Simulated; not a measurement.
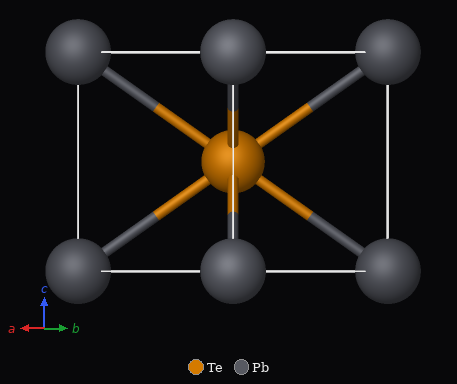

The figure gives a ball-and-stick picture of the atoms, viewed along [110]. The wireframe shows the conventional unit cell.

Size of the cell: a = 4.00 Å, b = 4.00 Å, c = 4.00 Å, α = 90.00°, β = 90.00°, γ = 90.00°.

Bonding distances used: Pb–Te up to 3.69 Å (cut-off distances).

The composition is TePb.

### Which atoms are bonded to Te?

Eight Pb in a cubic arrangement at about 3.5 Å.

### Is the bonded network molecular, chain-like, layered or three-dimensional?

The bonds build a three-dimensional framework.

Starting structure: a structure listed in the Materials Project. The structure drawn was relaxed with DFT PBE, scalar-relativistic, plane waves, PAW.

Timing: the PBE cell relaxation behind this (2 atoms in its input) needed 32 s (wall time) on one thread of AMD EPYC 7R43 (Zen 3), with a peak memory of 0.48 GiB. The host was shared, so the time is rough. The program was a development build.
